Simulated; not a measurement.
# Run report: C$_{21}$O, geometry relaxation (part 2 of 3)

The same run, continued: C$_{21}$O (slab, 22 atoms in the cell); DFT PBE, scalar-relativistic, plane waves, PAW, PAW set soft_1, no spin polarisation; cutoff 420 eV, 5×8×1 k-mesh, Gaussian smearing of 0.05 eV. The structure derives from an entry of the Crystallography Open Database. The input holds or restrains some coordinates.

Geometry of the input (Å; fractional positions):
```
5.0509  0.0000  0.0000
0.0000  3.5715  0.0000
0.0000  0.0000  21.5290
C  0.2500  0.0000  0.1858
C  0.7500  0.0000  0.1858
C  0.0000  0.2500  0.1858
C  0.5000  0.2500  0.1858
C  0.0000  0.5000  0.2444
C  0.5000  0.5000  0.2444
C  0.2500  0.7500  0.2444
C  0.7500  0.7500  0.2444
C  0.2500  0.0025  0.3028
C  0.7500  0.0025  0.3028
C  0.0000  0.2475  0.3028
C  0.5000  0.2475  0.3028
C  0.0000  0.5097  0.3631
C  0.5000  0.5097  0.3631
C  0.2500  0.7403  0.3631
C  0.7500  0.7403  0.3631
C  0.2500  0.0295  0.4124
C  0.7500  0.0295  0.4124
C  0.0000  0.2205  0.4124
C  0.5000  0.2205  0.4124
C  0.3750  0.5295  0.4932
O  0.3750  0.5295  0.5467
```

## What the program printed, continued
```
SCF iter   1: F=—  HF=-5819.461748 eV  |F-HF|=—  |Δ(HF+E_count)|=         —  Δρ=4.67e-3  dr2=2.45e-2  ethr=2.23e-4  p=0.010 e·Å  D=4.72e-3 V/Å  ΔV_dip=-0.10 eV  dr2_dipole=6.82e-4  V_vac-E_F(+/−)=5.98/6.08 eV  ⟨swp⟩=4.7  Hψ=4379  notcnv=0  defer=312
efield: sawtooth ramp at fractional position 0.8462 (handed on by an earlier solve), width 0.0400; the density the first Hamiltonian is built on has a dipole p = 0.010 e·Å; the dipole correction subtracts the counter field D = 4.72e-3 V/Å, which shifts the + side's vacuum level by -0.10 eV against the − side's; the planar-averaged density in the ramp window peaks in size at 5.5e-7 e/Å³
preconditioner: auto → LDOS  [insulator: Δε(μ)=0.070 eV  Ē_g=15.059 eV  σ=0.050 eV  W_gap=0.66  n_scr=54 (ndim 8)  ℏωp=17.9 eV  f_vac=0.573  D(μ)=3.70/eV (n_scr^D=14)  ε∞_Penn≈2.4  β→1.0]
SCF iter   2: F=—  HF=-5819.460915 eV  |F-HF|=—  |Δ(HF+E_count)|=   8.33e-4  Δρ=1.72e-3  dr2=1.40e-2  ethr=2.72e-5  p=0.025 e·Å  D=1.18e-2 V/Å  ΔV_dip=-0.25 eV  dr2_dipole=3.65e-4  V_vac-E_F(+/−)=5.83/6.09 eV  ⟨swp⟩=2.0  Hψ=2690  notcnv=0  defer=335
SCF iter   3: F=—  HF=-5819.459169 eV  |F-HF|=—  |Δ(HF+E_count)|=   1.75e-3  Δρ=1.21e-3  dr2=6.66e-3  ethr=1.56e-5  p=0.023 e·Å  D=1.06e-2 V/Å  ΔV_dip=-0.23 eV  dr2_dipole=7.69e-6  V_vac-E_F(+/−)=5.86/6.09 eV  ⟨swp⟩=2.1  Hψ=2107  notcnv=0  defer=335
SCF iter   4: F=—  HF=-5819.457905 eV  |F-HF|=—  |Δ(HF+E_count)|=   1.26e-3  Δρ=2.95e-4  dr2=5.23e-4  ethr=7.40e-6  p=0.021 e·Å  D=9.60e-3 V/Å  ΔV_dip=-0.21 eV  dr2_dipole=7.77e-6  V_vac-E_F(+/−)=5.88/6.09 eV  ⟨swp⟩=2.0  Hψ=1843  notcnv=0  defer=335
SCF iter   5: F=-5819.457792 eV  HF=-5819.457810 eV  |F-HF|=1.80e-5  |Δ(HF+E_count)|=   9.50e-5  Δρ=7.60e-5  dr2=2.25e-5  ethr=1.11e-7  p=0.021 e·Å  D=9.84e-3 V/Å  ΔV_dip=-0.21 eV  dr2_dipole=1.42e-7  V_vac-E_F(+/−)=5.87/6.09 eV  ⟨swp⟩=24.8  Hψ=17890  notcnv=0
SCF 5 converged in 5 iterations: F = -5819.457792 eV  dr2 = 2.25e-5
  greatest PAW one-centre occupation: 0.889 electrons in one spin orbital (limit 2), on the O atom at site 21 (counted from 0), in its partial waves of l = 0
relax step   5: F+E_penalty+E_count = -5819.45779247 eV  Δ(F+E_penalty+E_count) = -9.438e-3 eV  max|allowed force component| = 1.389e-1 eV/Å  Δτ_max = 0.0584 Å  (5 SCF iters, dr2 threshold 1.00e-4 eV, accepted)
SCF iter   1: F=—  HF=-5819.457822 eV  |F-HF|=—  |Δ(HF+E_count)|=         —  Δρ=6.61e-4  dr2=4.36e-4  ethr=5.50e-6  p=0.021 e·Å  D=9.84e-3 V/Å  ΔV_dip=-0.21 eV  dr2_dipole=6.03e-6  V_vac-E_F(+/−)=5.87/6.09 eV  ⟨swp⟩=3.0  Hψ=3476  notcnv=0  defer=264
efield: sawtooth ramp at fractional position 0.8462 (handed on by an earlier solve), width 0.0400; the density the first Hamiltonian is built on has a dipole p = 0.021 e·Å; the dipole correction subtracts the counter field D = 9.84e-3 V/Å, which shifts the + side's vacuum level by -0.21 eV against the − side's; the planar-averaged density in the ramp window peaks in size at 4.5e-7 e/Å³
preconditioner: auto → LDOS  [insulator: Δε(μ)=0.071 eV  Ē_g=15.048 eV  σ=0.050 eV  W_gap=0.66  n_scr=54 (ndim 8)  ℏωp=17.9 eV  f_vac=0.573  D(μ)=3.62/eV (n_scr^D=14)  ε∞_Penn≈2.4  β→1.0]
SCF iter   2: F=—  HF=-5819.458102 eV  |F-HF|=—  |Δ(HF+E_count)|=   2.80e-4  Δρ=1.36e-4  dr2=9.98e-5  ethr=4.84e-7  p=0.019 e·Å  D=8.65e-3 V/Å  ΔV_dip=-0.19 eV  dr2_dipole=6.95e-6  V_vac-E_F(+/−)=5.90/6.09 eV  ⟨swp⟩=2.0  Hψ=2563  notcnv=0  defer=274
SCF iter   3: F=—  HF=-5819.458091 eV  |F-HF|=—  |Δ(HF+E_count)|=   1.19e-5  Δρ=9.60e-5  dr2=5.35e-5  ethr=1.11e-7  p=0.020 e·Å  D=9.18e-3 V/Å  ΔV_dip=-0.20 eV  dr2_dipole=2.25e-7  V_vac-E_F(+/−)=5.89/6.09 eV  ⟨swp⟩=2.1  Hψ=1997  notcnv=0  defer=274
SCF iter   4: F=—  HF=-5819.458081 eV  |F-HF|=—  |Δ(HF+E_count)|=   9.76e-6  Δρ=1.90e-5  dr2=3.40e-6  ethr=5.94e-8  p=0.020 e·Å  D=9.19e-3 V/Å  ΔV_dip=-0.20 eV  dr2_dipole=4.15e-7  V_vac-E_F(+/−)=5.89/6.09 eV  ⟨swp⟩=2.0  Hψ=1971  notcnv=0  defer=274
SCF iter   5: F=-5819.458080 eV  HF=-5819.458081 eV  |F-HF|=1.40e-7  |Δ(HF+E_count)|=   2.73e-7  Δρ=7.96e-6  dr2=2.19e-7  ethr=1.34e-9  p=0.020 e·Å  D=9.11e-3 V/Å  ΔV_dip=-0.20 eV  dr2_dipole=6.62e-9  V_vac-E_F(+/−)=5.89/6.09 eV  ⟨swp⟩=21.5  Hψ=14842  notcnv=0
SCF 6 converged in 5 iterations: F = -5819.458080 eV  dr2 = 2.19e-7
relax step   6: F+E_penalty+E_count = -5819.45808046 eV  Δ(F+E_penalty+E_count) = -2.880e-4 eV  max|allowed force component| = 1.873e-2 eV/Å  Δτ_max = 0.0084 Å  (5 SCF iters, dr2 threshold 1.21e-6 eV, accepted)
iter 1 solved again at ethr=2.50e-10 eV; its pass at ethr=3.10e-3 eV (dr2=2.25e-7 eV) is discarded
SCF iter   1: F=—  HF=-5819.457951 eV  |F-HF|=—  |Δ(HF+E_count)|=         —  Δρ=8.11e-6  dr2=2.21e-7  ethr=2.50e-10  p=0.020 e·Å  D=9.11e-3 V/Å  ΔV_dip=-0.20 eV  dr2_dipole=4.17e-9  V_vac-E_F(+/−)=5.89/6.09 eV  ⟨swp⟩=2.6  Hψ=4180  notcnv=0
efield: sawtooth ramp at fractional position 0.8462 (handed on by an earlier solve), width 0.0400; the density the first Hamiltonian is built on has a dipole p = 0.020 e·Å; the dipole correction subtracts the counter field D = 9.11e-3 V/Å, which shifts the + side's vacuum level by -0.20 eV against the − side's; the planar-averaged density in the ramp window peaks in size at 4.4e-7 e/Å³
preconditioner: auto → LDOS  [insulator: Δε(μ)=0.071 eV  Ē_g=15.050 eV  σ=0.050 eV  W_gap=0.66  n_scr=54 (ndim 8)  ℏωp=17.9 eV  f_vac=0.573  D(μ)=3.62/eV (n_scr^D=14)  ε∞_Penn≈2.4  β→1.0]
SCF iter   2: F=—  HF=-5819.458081 eV  |F-HF|=—  |Δ(HF+E_count)|=   1.29e-4  Δρ=1.33e-5  dr2=6.67e-7  ethr=2.45e-10  p=0.020 e·Å  D=9.09e-3 V/Å  ΔV_dip=-0.20 eV  dr2_dipole=1.55e-9  V_vac-E_F(+/−)=5.89/6.09 eV  ⟨swp⟩=3.0  Hψ=2895  notcnv=0
SCF iter   3: F=-5819.458081 eV  HF=-5819.458081 eV  |F-HF|=9.16e-10  |Δ(HF+E_count)|=   8.14e-8  Δρ=1.34e-6  dr2=8.81e-9  ethr=1.11e-10  p=0.020 e·Å  D=9.09e-3 V/Å  ΔV_dip=-0.20 eV  dr2_dipole=5.54e-10  V_vac-E_F(+/−)=5.89/6.09 eV  ⟨swp⟩=15.0  Hψ=12264  notcnv=0
SCF 7 converged in 3 iterations: F = -5819.458081 eV  dr2 = 8.81e-9
relax step   7: F+E_penalty+E_count = -5819.45808060 eV  Δ(F+E_penalty+E_count) = -1.384e-7 eV  max|allowed force component| = 1.891e-2 eV/Å  Δτ_max = 0.0000 Å  (3 SCF iters, accepted)
```

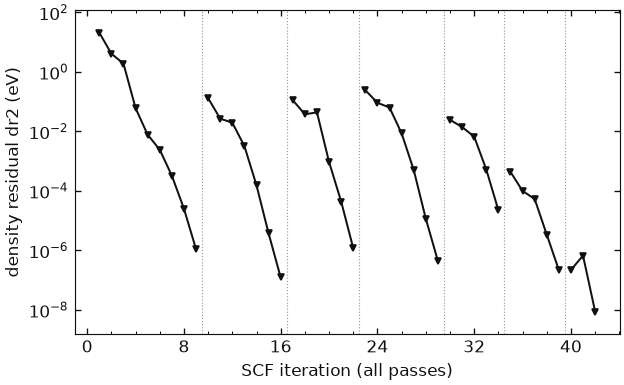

Convergence of the self-consistent field: density residual dr2 against the SCF iteration. The dotted lines part the SCF passes of the relaxation: geometry steps, rejected trials and re-solves on a re-selected basis. The 7 passes take 3 to 9 iterations each, 42 in all.

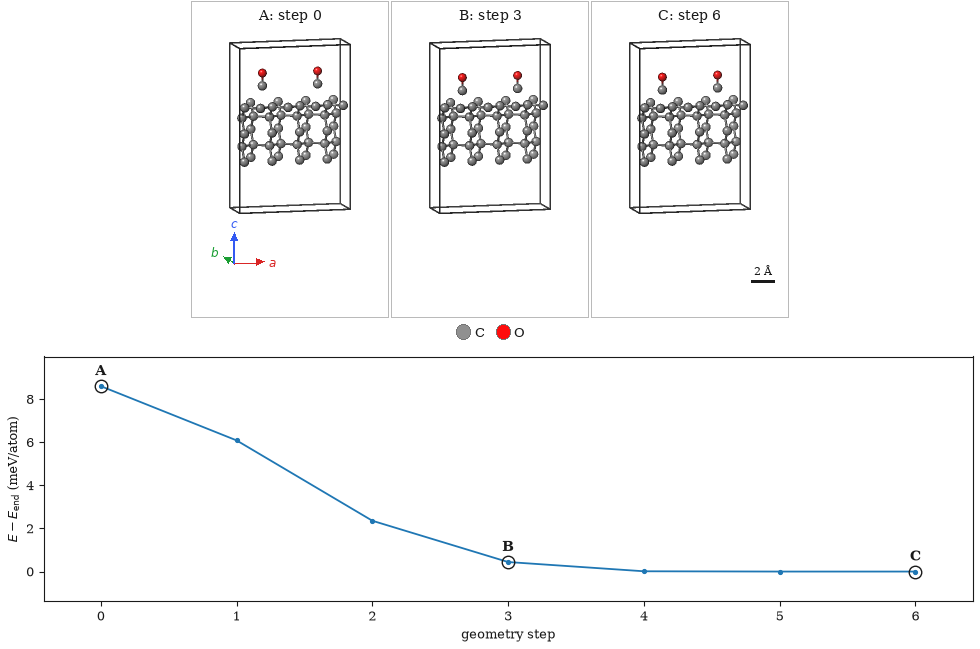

Frames of the restrained relaxation (ball-and-stick view of the 2 × 1 repeat of the cell, with the vacuum cut short (origin shifted), seen slightly off an axis) above the curves, on which the letters mark them (the first geometry is step 0 here and step 1 in the log).

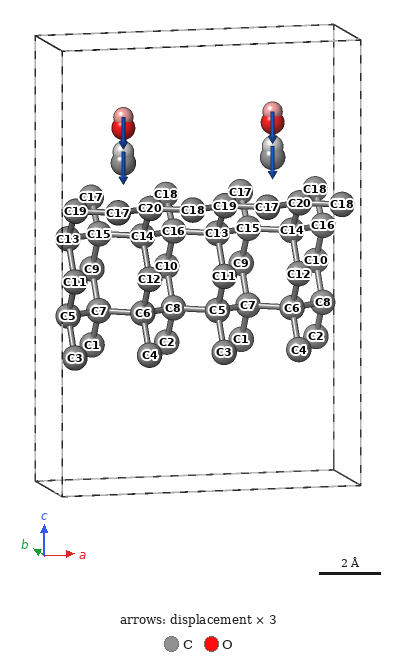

Start (faint) and end (solid) with the displacements as blue arrows, magnified 3 times (ball-and-stick view of the 2 × 1 repeat of the cell, with the vacuum cut short (origin shifted), seen slightly off an axis). C21 moves most: 0.37 Å. Largest moves by element: C 0.37 Å, O 0.36 Å. The cell doesn't change. Distances before and after: C21–O22 1.150 → 1.158 Å. The energy falls by 8.6 meV per atom in 6 geometry steps. Largest force component left free by the constraints: 0.32 eV/Å at the start, 0.019 eV/Å at the end. (Atoms are counted from 1 in the order of the input.)

```
WARN: The output density's exchange-correlation potential varies sharply where the density is thin. Do not read a vacuum level from v_tot or v_xc, or from such a field of the output density. On a cell that repeats whose density bears no net charge and no dipole along the vacuum's axis use v_es (v_loc + v_h of the components); under efield.dipole_correction with no amplitude use v_es + v_field, which holds any external_charges[].barrier, or the levels of the report's work_function block, which leave it out; under a non-zero efield.amplitude the vacuum is tilted and has no level; on a cell that repeats and bears such a dipole with no correction it is tilted too, and efield.dipole_correction with no amplitude gives each side of its ramp a level where efield: is served; in a cell that repeats whose density bears a net charge (total_charge, or a fill off its count) it is curved and has none; of a slab under crystal.periodic whose density bears no net charge use v_es, which has a level on each side, short of where the two are joined; of another it falls or rises all the way out and has none; of a slab beside external_charges read slab_vacuum_level instead, which it has where they leave it neutral. The grid or the basis barely resolves most such structure, and the values can differ between equally converged runs; as a rule a tighter scf.convergence.dr2_threshold does not remove it. Where the density itself ripples (under the LDA too) a higher basis.ecutwfc lessens it. The files hold the spikes' plane waves up to the density's cutoff. Files: v_tot_of_output_density and the like, and their columns of v_z.tsv (output.write_potential); v_xc_of_output_density and the like, and their columns of v_comp_z.tsv (output.write_potential_components). Measured: with its Gaussian average of σ = 0.25 Å subtracted twice, the exchange-correlation potential is over 0.1 eV at 269 of the grid points where the equally averaged density (valence and model cores) is under 1e-3 e/Å³, and 0.509 eV at the most among them, at an averaged density of 8.8e-4 e/Å³. The input density's (outcome.potential() and, of a run that writes arrays, v_tot and v_xc) is over 0.1 eV, so measured, at 269 points of its own thin density, 0.509 eV at the most. See output.write_potential in the manual, Limitations
SCF converged after 3 iterations
Free energy (F): -5819.458081 eV
Harris-Foulkes:  -5819.458081 eV  (|F-HF|=9.16e-10)
Internal energy: -5819.453554 eV  (E = F + TS)
E sigma→0 (E₀):  -5819.455817 eV
Entropy (-TS):   -0.004527 eV (-0.206 meV/atom)
Fermi energy:    0.343354 eV
Dipole field:    D = 0.009109 V/Å  (p = 0.019550 e·Å, saw-weighted, corrected)
Work function:   Φ+ = 5.8906 eV   Φ− = 6.0867 eV
Levels:          The Fermi level and band energies are counted from a zero that moves with the ramp; work functions are not
--- Per-component energies (eV) ---
  E_band       = -782.198637
  E_kinetic    = 2015.490972
  E_local      = -63791.989541  (includes V_loc(G=0)·N_el)
  E_nonlocal   = 540.947976
  E_hartree    = 30980.363683
  E_xc         = -1056.789107
  E_vxc        = -1305.912268  (∫ρ·V_xc dr)
  E_paw        = -2259.719863  (= ΣΔE_a)
  E_vpaw       = -202.184773  (= ΣTr[D̂ρ^β])
  E_aug_tail   = 0.001176  (compensation charges beyond the density's cutoff)
  E_efield     = 0.000089  (sawtooth field / dipole correction)
  E_vefield    = 0.733422  (∫n·V_field dr)
  E_ewald      = 27752.241061
  E_smearing   = -0.004527  (= −TS)
  E_closure    = 0.000000  (closes the sum)
  Σ components = -5819.458081   (vs F -5819.458081, Δ=0.00e0)
--- Forces (eV/Å), atoms counted from 1 ---
  atom   1  C     -0.11115600     4.54013275     1.07605840
  atom   2  C     -0.13260077     4.21861240     1.13455878
  atom   3  C      0.15716778    -4.27784665     1.11412090
  atom   4  C      0.08429698    -4.47791811     1.05930562
  atom   5  C     -0.01354285     0.93723529    -1.13189105
  atom   6  C      0.04141225     0.94483702    -1.19484483
  atom   7  C     -0.01952336    -0.97579357    -1.19865855
  atom   8  C     -0.01050186    -0.92632286    -1.11172215
  atom   9  C     -0.02021126    -0.28759879    -0.13463981
  atom  10  C     -0.03175740    -0.06723421    -0.09555964
  atom  11  C      0.01445155     0.03392096     0.05678112
  atom  12  C      0.03598355     0.38499646     0.03241321
  atom  13  C      0.02927461    -0.07571053    -0.37346194
  atom  14  C     -0.07583231    -0.97875466    -2.24580581
  atom  15  C      0.07729833     0.97025945    -1.31837148
  atom  16  C     -0.09781590     0.29133092    -0.18190645
  atom  17  C     -0.47299694    -3.40905833     0.31447885
  atom  18  C      1.17841605    -0.29365081     0.94851194
  atom  19  C     -0.49270648    -0.04823357     1.16601056
  atom  20  C     -0.78586153     2.96397299     2.08792597
  atom  21  C      0.55725521     0.78901977     0.01560970
  atom  22  O      0.08895119    -0.25619976    -0.01891481
  max |Σ_I F_I| component: 3.85e-6 eV/Å
--- Band table (eV; the first three rows and the last of 21) ---
  k-point 0: bands = ["-23.0487", "-21.2584", "-19.3898", "-16.8989", "-16.8414", "-16.3750", "-15.1027", "-15.0530", "-13.7096", "-12.7642", "-12.5546", "-12.2489", "-12.1733", "-10.8329", "-9.9897", "-9.8228", "-9.1422", "-8.8158", "-8.8046", "-8.1743", "-7.8410", "-7.7866", "-7.7236", "-7.5244", "-6.9020", "-6.8685", "-6.7754", "-6.3159", "-5.9773", "-5.8693", "-5.8067", "-5.4950", "-5.3389", "-5.1664", "-4.7348", "-4.7135", "-3.7637", "-3.3268", "-3.1457", "-1.8934", "-1.0579", "-0.7857", "-0.4801", "-0.0974", "0.1672", "0.2403", "1.3569", "1.9326", "2.7262", "3.6317", "4.6759", "5.1147", "5.5748", "5.6168", "5.8504", "5.8846", "6.3562", "6.4105", "6.4209", "6.5028", "6.8287", "6.9746", "7.5723", "7.7155", "8.0628", "8.2885", "8.3562"]
  k-point 1: bands = ["-23.0424", "-21.1174", "-19.2542", "-16.7775", "-16.7180", "-16.2750", "-14.9953", "-14.9388", "-14.6575", "-13.7744", "-12.2308", "-12.1081", "-11.4313", "-10.7203", "-10.4510", "-10.4000", "-9.6033", "-9.5575", "-9.1282", "-8.6156", "-7.6152", "-7.3226", "-7.2864", "-6.8330", "-6.6420", "-6.5444", "-6.5232", "-6.3519", "-6.0874", "-6.0108", "-5.8199", "-5.4727", "-5.2662", "-5.0613", "-4.5965", "-4.5307", "-3.8311", "-3.3150", "-2.9365", "-2.0844", "-0.9378", "-0.7896", "-0.5637", "-0.2830", "0.2333", "0.2980", "1.1725", "1.7555", "2.8115", "3.6026", "4.7616", "5.2803", "5.6649", "5.9973", "6.0566", "6.1240", "6.4288", "6.4881", "6.6197", "6.8008", "6.8466", "7.2112", "7.6269", "7.7859", "8.2871", "8.4089", "8.8610"]
```

Run time: the PBE relaxation behind this (22 atoms in its input) took 7.4 min (wall time) on 2 threads of Arm Neoverse N1, with a peak memory of 0.96 GiB. The command was `dft run input.yaml --threads 2 --pin off --max-ram 6144MiB --backend cpu --events-out ev --progress --plain --runs-dir out`. The host was shared, and the program was a development build.
